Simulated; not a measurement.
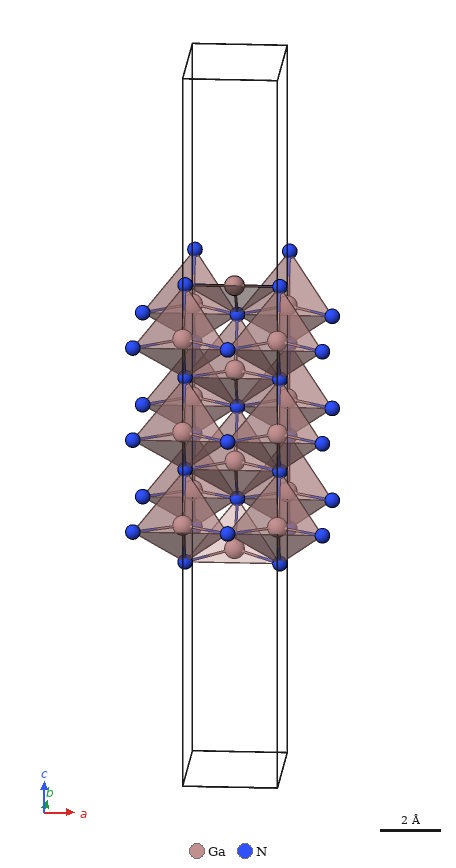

The figure gives a polyhedral picture of the atoms, viewed from the side at a slight tilt. The parallelepiped is the simulation cell. Some atoms of the next cells are drawn as well.

GaN, a = 3.18 Å, b = 4.50 Å, c = 24.54 Å, α = 90.00°, β = 90.00°, γ = 90.00°.

All computed values are from the program, DFT PBEsol, scalar-relativistic, plane waves, PAW. Settings: plane-wave cutoff 420 eV, Brillouin-zone sampling on an 8×6×1 mesh, Gaussian smearing of 0.05 eV, no spin polarisation.

Question: What is the band gap, if any?

Answer: A semiconductor at this level, with a gap of 1.56 eV on the k-mesh (the true edges may lie between mesh points, so the gap can be somewhat smaller).

It derives from a structure based on an entry of the Materials Project, from which, or from its relaxed cell, a slab was cut. The atoms were relaxed in a fixed cell with the program, DFT PBEsol, scalar-relativistic, plane waves, PAW.

The PBEsol relaxation behind this (14 atoms in its input) took 6.5 min of wall time on one thread of Intel Xeon at 2.7 GHz, with a peak memory of 0.77 GiB. The host was shared, and the program was a development build.
